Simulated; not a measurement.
# W3S6N: single-point calculation (part 2 of 3)

Continued. System: W3S6N (slab, 10 atoms in the cell). Method: DFT, PBEsol, plane waves, PAW, spin-polarised; cutoff 420 eV, 9×4×1 k-mesh, Gaussian smearing of 0.05 eV, collinear spins. The structure derives from an entry of the Crystallography Open Database. Some settings of this run were made unusual or wrong on purpose.

Geometry of the input (Å; fractional positions):
```
3.1476  0.0000  0.0000
-1.5738  6.4349  0.0000
0.0000  0.0000  25.5180
S  0.1415  0.2829  0.3331
S  0.9004  0.8009  0.3504
W  0.5309  0.0618  0.3770
S  0.6714  0.3427  0.4389
S  0.4303  0.8607  0.4562
W  0.0606  0.1212  0.4815
S  0.2058  0.4114  0.5473
S  0.9583  0.9165  0.5652
W  0.5911  0.1820  0.5881
N  0.6101  0.2199  0.6540
```

### The program's output, continued
```
SCF iter   1: F=—  HF=-36461.698298 eV  |F-HF|=—  |Δ(HF+E_count)|=         —  Δρ=3.57e-2 (↑2.63e-2 ↓3.57e-2)  dr2=8.12e0  dr2_m=3.35e0  M=0.364 μB ∫|m|=0.716 μB  β_m=0.34  ethr=3.10e-3  p=-0.000 e·Å  D=-7.07e-7 V/Å  ΔV_dip=0.00 eV  dr2_dipole=4.83e-1  V_vac-E_F(+/−)=6.85/6.85 eV  ⟨swp⟩=9.4  Hψ=9735  notcnv=0
Mixer restart at iter 1: flushing history
efield: sawtooth ramp at fractional position 0.9735 (placed from the atoms, in the widest stretch of the axis that holds none; the zero of the levels goes with the place), width 0.0400; the density the first Hamiltonian is built on has a dipole p = -0.000 e·Å; the dipole correction subtracts the counter field D = -7.07e-7 V/Å, which shifts the + side's vacuum level by +0.00 eV against the − side's; the planar-averaged density in the ramp window peaks in size at 1.8e-6 e/Å³
preconditioner: auto → LDOS  [metal: Δε(μ)=0.016 eV  Ē_g=8.695 eV  σ=0.050 eV  W_gap=0.18  n_scr=52 (ndim 8)  ℏωp=12.5 eV  f_vac=0.597  D(μ)=4.68/eV (n_scr^D=24)]
spin=Collinear: LDOS preconditioning applied to the charge; magnetization (m = ρ↑ − ρ↓) channel mixes plain (no charge-response kernel on spin).
SCF iter   2: F=—  HF=-36460.976280 eV  |F-HF|=—  |Δ(HF+E_count)|=   7.22e-1  Δρ=2.34e-2 (↑1.84e-2 ↓2.34e-2)  dr2=1.71e0  dr2_m=1.68e0  M=0.363 μB ∫|m|=0.639 μB  β_m=0.50  ethr=3.10e-3  p=0.012 e·Å  D=4.28e-3 V/Å  ΔV_dip=-0.11 eV  dr2_dipole=5.75e-6  V_vac-E_F(+/−)=6.61/6.72 eV  ⟨swp⟩=2.3  Hψ=3631  notcnv=0  defer=190
density mixer auto → msr1: a metal under ldos (density of states about μ 0.85 of a free-electron gas's, 52 screened modes)
SCF iter   3: F=—  HF=-36461.051284 eV  |F-HF|=—  |Δ(HF+E_count)|=   7.50e-2  Δρ=8.85e-3 (↑8.18e-3 ↓8.85e-3)  dr2=3.23e0  dr2_m=2.30e-1  M=0.171 μB ∫|m|=0.343 μB  β_m=0.75  ethr=2.06e-3  p=-0.012 e·Å  D=-4.11e-3 V/Å  ΔV_dip=0.10 eV  dr2_dipole=1.23e0  V_vac-E_F(+/−)=6.52/6.42 eV  ⟨swp⟩=2.6  Hψ=3447  notcnv=0  defer=184
SCF iter   4: F=—  HF=-36460.934115 eV  |F-HF|=—  |Δ(HF+E_count)|=   1.17e-1  Δρ=3.82e-3 (↑3.82e-3 ↓2.88e-3)  dr2=6.22e-1  dr2_m=3.06e-2  M=0.151 μB ∫|m|=0.290 μB  β_m=0.88  ethr=2.06e-3  p=-0.075 e·Å  D=-2.62e-2 V/Å  ΔV_dip=0.67 eV  dr2_dipole=2.42e-1  V_vac-E_F(+/−)=7.00/6.33 eV  ⟨swp⟩=1.6  Hψ=2296  notcnv=0  defer=166
SCF iter   5: F=—  HF=-36460.901558 eV  |F-HF|=—  |Δ(HF+E_count)|=   3.26e-2  Δρ=1.28e-3 (↑1.17e-3 ↓1.28e-3)  dr2=1.11e-1  dr2_m=2.28e-3  M=0.135 μB ∫|m|=0.248 μB  β_m=0.86  ethr=7.50e-4  p=-0.135 e·Å  D=-4.74e-2 V/Å  ΔV_dip=1.21 eV  dr2_dipole=1.82e-2  V_vac-E_F(+/−)=7.47/6.27 eV  ⟨swp⟩=2.0  Hψ=2739  notcnv=0  defer=162
SCF iter   6: F=—  HF=-36460.899090 eV  |F-HF|=—  |Δ(HF+E_count)|=   2.47e-3  Δρ=8.54e-4 (↑7.05e-4 ↓8.54e-4)  dr2=5.23e-2  dr2_m=7.54e-4  M=0.095 μB ∫|m|=0.215 μB  β_m=0.81  ethr=1.34e-4  p=-0.139 e·Å  D=-4.86e-2 V/Å  ΔV_dip=1.24 eV  dr2_dipole=9.23e-3  V_vac-E_F(+/−)=7.51/6.27 eV  ⟨swp⟩=1.6  Hψ=2280  notcnv=0  defer=162
SCF iter   7: F=—  HF=-36460.897430 eV  |F-HF|=—  |Δ(HF+E_count)|=   1.66e-3  Δρ=3.76e-4 (↑3.02e-4 ↓3.76e-4)  dr2=9.85e-3  dr2_m=1.63e-4  M=0.051 μB ∫|m|=0.197 μB  β_m=0.85  ethr=6.30e-5  p=-0.140 e·Å  D=-4.90e-2 V/Å  ΔV_dip=1.25 eV  dr2_dipole=1.72e-3  V_vac-E_F(+/−)=7.52/6.27 eV  ⟨swp⟩=1.4  Hψ=2141  notcnv=0  defer=162
SCF iter   8: F=—  HF=-36460.897634 eV  |F-HF|=—  |Δ(HF+E_count)|=   2.05e-4  Δρ=2.80e-4 (↑2.80e-4 ↓2.32e-4)  dr2=6.07e-4  dr2_m=2.67e-4  M=-0.021 μB ∫|m|=0.198 μB  β_m=0.91  ethr=1.19e-5  p=-0.140 e·Å  D=-4.90e-2 V/Å  ΔV_dip=1.25 eV  dr2_dipole=1.35e-4  V_vac-E_F(+/−)=7.53/6.27 eV  ⟨swp⟩=1.9  Hψ=2539  notcnv=0  defer=162
SCF iter   9: F=—  HF=-36460.898444 eV  |F-HF|=—  |Δ(HF+E_count)|=   8.10e-4  Δρ=3.69e-4 (↑3.69e-4 ↓3.15e-4)  dr2=5.89e-4  dr2_m=5.26e-4  M=-0.103 μB ∫|m|=0.236 μB  β_m=0.91  ethr=7.31e-7  p=-0.141 e·Å  D=-4.93e-2 V/Å  ΔV_dip=1.26 eV  dr2_dipole=1.23e-4  V_vac-E_F(+/−)=7.53/6.28 eV  ⟨swp⟩=2.7  Hψ=3499  notcnv=0  defer=162
SCF iter  10: F=-36460.883646 eV  HF=-36460.908234 eV  |F-HF|=2.46e-2  |Δ(HF+E_count)|=         —  Δρ=9.90e-4 (↑9.90e-4 ↓7.28e-4)  dr2=2.28e-2  dr2_m=2.50e-3  M=-0.494 μB ∫|m|=0.550 μB  β_m=0.91  ethr=7.09e-7  p=-0.144 e·Å  D=-5.05e-2 V/Å  ΔV_dip=1.29 eV  dr2_dipole=4.33e-3  V_vac-E_F(+/−)=7.55/6.26 eV  ⟨swp⟩=3.0  Hψ=4560  notcnv=0  defer=162
SCF iter  11: F=—  HF=-36460.907582 eV  |F-HF|=—  |Δ(HF+E_count)|=   6.52e-4  Δρ=1.61e-3 (↑9.83e-4 ↓1.61e-3)  dr2=4.09e-2  dr2_m=6.99e-3  M=-0.603 μB ∫|m|=0.729 μB  β_m=0.70  ethr=7.09e-7  p=-0.147 e·Å  D=-5.14e-2 V/Å  ΔV_dip=1.31 eV  dr2_dipole=9.99e-3  V_vac-E_F(+/−)=7.52/6.21 eV  ⟨swp⟩=3.9  Hψ=5147  notcnv=0  defer=161
SCF iter  12: F=—  HF=-36460.906755 eV  |F-HF|=—  |Δ(HF+E_count)|=   8.26e-4  Δρ=6.29e-4 (↑2.44e-4 ↓6.29e-4)  dr2=1.36e-2  dr2_m=6.08e-4  M=-0.553 μB ∫|m|=0.647 μB  β_m=0.63  ethr=7.09e-7  p=-0.146 e·Å  D=-5.11e-2 V/Å  ΔV_dip=1.30 eV  dr2_dipole=3.70e-3  V_vac-E_F(+/−)=7.53/6.22 eV  ⟨swp⟩=3.0  Hψ=4493  notcnv=0  defer=161
SCF iter  13: F=—  HF=-36460.907044 eV  |F-HF|=—  |Δ(HF+E_count)|=   2.89e-4  Δρ=2.31e-4 (↑2.31e-4 ↓2.17e-4)  dr2=5.47e-3  dr2_m=6.76e-5  M=-0.522 μB ∫|m|=0.602 μB  β_m=0.79  ethr=7.09e-7  p=-0.147 e·Å  D=-5.15e-2 V/Å  ΔV_dip=1.31 eV  dr2_dipole=1.58e-3  V_vac-E_F(+/−)=7.54/6.22 eV  ⟨swp⟩=2.4  Hψ=3196  notcnv=0  defer=161
SCF iter  14: F=—  HF=-36460.907252 eV  |F-HF|=—  |Δ(HF+E_count)|=   2.08e-4  Δρ=3.44e-4 (↑2.74e-4 ↓3.44e-4)  dr2=3.63e-4  dr2_m=4.44e-4  M=-0.537 μB ∫|m|=0.631 μB  β_m=0.78  ethr=7.09e-7  p=-0.151 e·Å  D=-5.30e-2 V/Å  ΔV_dip=1.35 eV  dr2_dipole=1.03e-4  V_vac-E_F(+/−)=7.54/6.19 eV  ⟨swp⟩=2.3  Hψ=3100  notcnv=0  defer=161
SCF iter  15: F=—  HF=-36460.907252 eV  |F-HF|=—  |Δ(HF+E_count)|=   5.44e-8  Δρ=1.97e-4 (↑1.97e-4 ↓1.53e-4)  dr2=1.46e-4  dr2_m=1.42e-4  M=-0.532 μB ∫|m|=0.621 μB  β_m=0.89  ethr=4.37e-7  p=-0.153 e·Å  D=-5.35e-2 V/Å  ΔV_dip=1.36 eV  dr2_dipole=4.44e-5  V_vac-E_F(+/−)=7.55/6.19 eV  ⟨swp⟩=2.0  Hψ=3018  notcnv=0  defer=161
SCF iter  16: F=—  HF=-36460.907224 eV  |F-HF|=—  |Δ(HF+E_count)|=   2.80e-5  Δρ=5.88e-5 (↑5.88e-5 ↓2.82e-5)  dr2=1.22e-4  dr2_m=4.99e-6  M=-0.533 μB ∫|m|=0.617 μB  β_m=0.90  ethr=1.76e-7  p=-0.152 e·Å  D=-5.33e-2 V/Å  ΔV_dip=1.36 eV  dr2_dipole=4.33e-5  V_vac-E_F(+/−)=7.55/6.19 eV  ⟨swp⟩=2.1  Hψ=3106  notcnv=0  defer=161
SCF iter  17: F=—  HF=-36460.907229 eV  |F-HF|=—  |Δ(HF+E_count)|=   5.10e-6  Δρ=2.04e-5 (↑1.71e-5 ↓2.04e-5)  dr2=4.25e-6  dr2_m=1.26e-6  M=-0.534 μB ∫|m|=0.617 μB  β_m=0.90  ethr=1.47e-7  p=-0.151 e·Å  D=-5.30e-2 V/Å  ΔV_dip=1.35 eV  dr2_dipole=8.81e-8  V_vac-E_F(+/−)=7.55/6.19 eV  ⟨swp⟩=2.3  Hψ=2927  notcnv=0  defer=161
SCF iter  18: F=—  HF=-36460.907231 eV  |F-HF|=—  |Δ(HF+E_count)|=   2.04e-6  Δρ=8.82e-6 (↑8.82e-6 ↓6.45e-6)  dr2=2.50e-6  dr2_m=1.61e-7  M=-0.536 μB ∫|m|=0.620 μB  β_m=0.81  ethr=5.13e-9  p=-0.151 e·Å  D=-5.30e-2 V/Å  ΔV_dip=1.35 eV  dr2_dipole=9.45e-7  V_vac-E_F(+/−)=7.54/6.19 eV  ⟨swp⟩=3.0  Hψ=4171  notcnv=0  defer=161
SCF iter  19: F=—  HF=-36460.907232 eV  |F-HF|=—  |Δ(HF+E_count)|=   4.88e-7  Δρ=2.24e-6 (↑2.24e-6 ↓1.92e-6)  dr2=1.86e-7  dr2_m=2.99e-9  M=-0.538 μB ∫|m|=0.621 μB  β_m=0.71  ethr=3.01e-9  p=-0.151 e·Å  D=-5.29e-2 V/Å  ΔV_dip=1.35 eV  dr2_dipole=1.12e-8  V_vac-E_F(+/−)=7.54/6.19 eV  ⟨swp⟩=2.0  Hψ=2966  notcnv=0  defer=161
SCF iter  20: F=—  HF=-36460.907232 eV  |F-HF|=—  |Δ(HF+E_count)|=   8.15e-8  Δρ=1.07e-6 (↑1.07e-6 ↓8.46e-7)  dr2=4.45e-8  dr2_m=9.89e-10  M=-0.538 μB ∫|m|=0.621 μB  β_m=0.66  ethr=2.24e-10  p=-0.151 e·Å  D=-5.29e-2 V/Å  ΔV_dip=1.35 eV  dr2_dipole=3.23e-9  V_vac-E_F(+/−)=7.54/6.19 eV  ⟨swp⟩=2.3  Hψ=3434  notcnv=0  defer=161
SCF iter  21: F=—  HF=-36460.907232 eV  |F-HF|=—  |Δ(HF+E_count)|=   2.84e-8  Δρ=4.83e-7 (↑4.83e-7 ↓3.47e-7)  dr2=9.91e-9  dr2_m=2.31e-10  M=-0.538 μB ∫|m|=0.621 μB  β_m=0.65  ethr=5.37e-11  p=-0.151 e·Å  D=-5.29e-2 V/Å  ΔV_dip=1.35 eV  dr2_dipole=2.79e-10  V_vac-E_F(+/−)=7.54/6.19 eV  ⟨swp⟩=2.3  Hψ=2900  notcnv=0  defer=161
SCF iter  22: F=—  HF=-36460.907232 eV  |F-HF|=—  |Δ(HF+E_count)|=   1.14e-8  Δρ=2.33e-7 (↑2.33e-7 ↓1.30e-7)  dr2=2.04e-9  dr2_m=8.39e-11  M=-0.538 μB ∫|m|=0.621 μB  β_m=0.63  ethr=1.19e-11  p=-0.151 e·Å  D=-5.29e-2 V/Å  ΔV_dip=1.35 eV  dr2_dipole=6.97e-10  V_vac-E_F(+/−)=7.54/6.19 eV  ⟨swp⟩=2.1  Hψ=2870  notcnv=0  defer=161
SCF iter  23: F=—  HF=-36460.907232 eV  |F-HF|=—  |Δ(HF+E_count)|=   6.07e-9  Δρ=9.94e-8 (↑9.94e-8 ↓5.85e-8)  dr2=2.92e-10  dr2_m=1.54e-11  M=-0.538 μB ∫|m|=0.621 μB  β_m=0.63  ethr=2.46e-12  p=-0.151 e·Å  D=-5.29e-2 V/Å  ΔV_dip=1.35 eV  dr2_dipole=8.67e-11  V_vac-E_F(+/−)=7.54/6.19 eV  ⟨swp⟩=1.6  Hψ=2323  notcnv=0  defer=161
SCF iter  24: F=—  HF=-36460.907232 eV  |F-HF|=—  |Δ(HF+E_count)|=   2.74e-9  Δρ=3.28e-8 (↑3.28e-8 ↓1.90e-8)  dr2=2.49e-11  dr2_m=2.40e-12  M=-0.538 μB ∫|m|=0.621 μB  β_m=0.72  ethr=3.52e-13 (applied; sched 1.00e-12)  p=-0.151 e·Å  D=-5.29e-2 V/Å  ΔV_dip=1.35 eV  dr2_dipole=3.21e-12  V_vac-E_F(+/−)=7.54/6.19 eV  ⟨swp⟩=2.1  Hψ=3072  notcnv=0  defer=162
SCF iter  25: F=—  HF=-36460.907232 eV  |F-HF|=—  |Δ(HF+E_count)|=  1.31e-10  Δρ=1.05e-8 (↑1.05e-8 ↓9.39e-9)  dr2=3.88e-12  dr2_m=2.57e-13  M=-0.538 μB ∫|m|=0.621 μB  β_m=0.69  ethr=3.00e-14 (applied; sched 1.00e-12)  p=-0.151 e·Å  D=-5.29e-2 V/Å  ΔV_dip=1.35 eV  dr2_dipole=1.48e-13  V_vac-E_F(+/−)=7.54/6.19 eV  ⟨swp⟩=2.0  Hψ=3244  notcnv=0  defer=164
SCF iter  26: F=—  HF=-36460.907232 eV  |F-HF|=—  |Δ(HF+E_count)|=  3.64e-11  Δρ=3.74e-9 (↑3.74e-9 ↓3.50e-9)  dr2=6.04e-13  dr2_m=2.51e-14  M=-0.538 μB ∫|m|=0.621 μB  β_m=0.67  ethr=4.67e-15 (applied; sched 1.00e-12)  p=-0.151 e·Å  D=-5.29e-2 V/Å  ΔV_dip=1.35 eV  dr2_dipole=1.05e-13  V_vac-E_F(+/−)=7.54/6.19 eV  ⟨swp⟩=2.0  Hψ=3147  notcnv=0  defer=164
SCF iter  27: F=—  HF=-36460.907232 eV  |F-HF|=—  |Δ(HF+E_count)|=  6.55e-11  Δρ=1.68e-9 (↑1.68e-9 ↓1.46e-9)  dr2=9.68e-14  dr2_m=5.17e-15  M=-0.538 μB ∫|m|=0.621 μB  β_m=0.84  ethr=7.28e-16 (applied; sched 1.00e-12)  p=-0.151 e·Å  D=-5.29e-2 V/Å  ΔV_dip=1.35 eV  dr2_dipole=2.31e-14  V_vac-E_F(+/−)=7.54/6.19 eV  ⟨swp⟩=2.0  Hψ=3184  notcnv=0  defer=164
SCF iter  28: F=—  HF=-36460.907232 eV  |F-HF|=—  |Δ(HF+E_count)|=  2.91e-11  Δρ=6.94e-10 (↑6.94e-10 ↓6.83e-10)  dr2=2.36e-14  dr2_m=6.86e-16  M=-0.538 μB ∫|m|=0.621 μB  β_m=0.77  ethr=1.17e-16 (applied; sched 1.00e-12)  p=-0.151 e·Å  D=-5.29e-2 V/Å  ΔV_dip=1.35 eV  dr2_dipole=1.18e-16  V_vac-E_F(+/−)=7.54/6.19 eV  ⟨swp⟩=2.2  Hψ=3232  notcnv=0  defer=164
SCF iter  29: F=—  HF=-36460.907232 eV  |F-HF|=—  |Δ(HF+E_count)|=  4.37e-11  Δρ=4.48e-10 (↑4.48e-10 ↓4.23e-10)  dr2=1.32e-14  dr2_m=1.87e-16  M=-0.538 μB ∫|m|=0.621 μB  β_m=0.65  ethr=2.84e-17 (applied; sched 1.00e-12)  p=-0.151 e·Å  D=-5.29e-2 V/Å  ΔV_dip=1.35 eV  dr2_dipole=4.36e-16  V_vac-E_F(+/−)=7.54/6.19 eV  ⟨swp⟩=3.4  Hψ=4388  notcnv=0  defer=164
SCF iter  30: F=-36460.907232 eV  HF=-36460.907232 eV  |F-HF|=7.28e-12  |Δ(HF+E_count)|=  3.64e-11  Δρ=2.68e-10 (↑1.55e-10 ↓2.68e-10)  dr2=2.13e-15  dr2_m=7.87e-17  M=-0.538 μB ∫|m|=0.621 μB  ethr=1.00e-12  p=-0.151 e·Å  D=-5.29e-2 V/Å  ΔV_dip=1.35 eV  dr2_dipole=2.18e-16  V_vac-E_F(+/−)=7.54/6.19 eV  ⟨swp⟩=13.9  Hψ=7142  notcnv=0
SCF 1 converged in 30 iterations: F = -36460.907232 eV  dr2 = 2.13e-15
  greatest PAW one-centre occupation: 1.000 electrons in one spin orbital (limit 2), on the W atom at site 2 (counted from 0), in its partial waves of l = 0
```

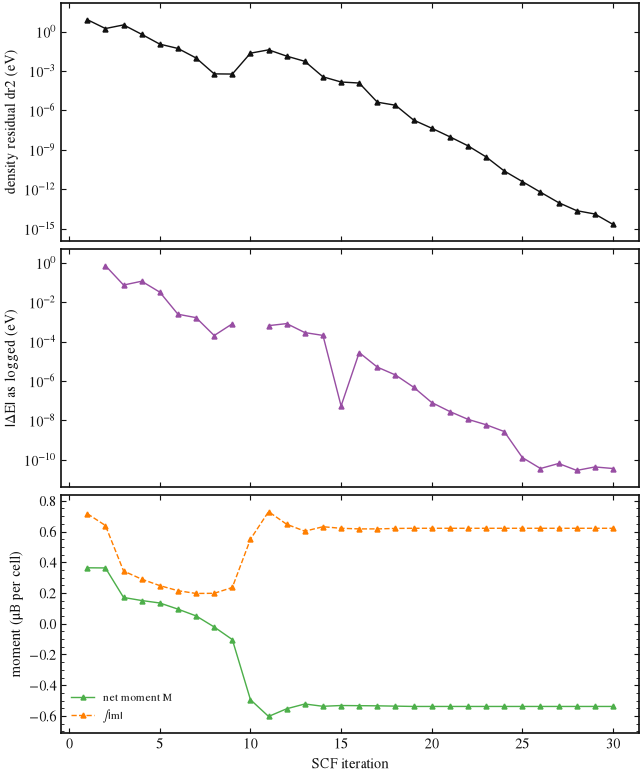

*Convergence of the self-consistent field: density residual dr2, size of the energy change and magnetic moment against the SCF iteration.*

The residual comes down, with one marked jump up, by a factor of about 40, at step 10. The net moment goes from 0.4 to −0.5 μB per cell.

The run behind this (10 atoms in its input) took 63 s of wall time on 2 threads of Intel Xeon 6975P-C (Granite Rapids), with a peak memory of 1.2 GiB. Launch command: `dft run input.yaml --threads 2 --pin off --max-ram 5120MiB --backend cpu --events-out ev --progress --plain --runs-dir out`. The host was shared with other jobs. The program was a development build.
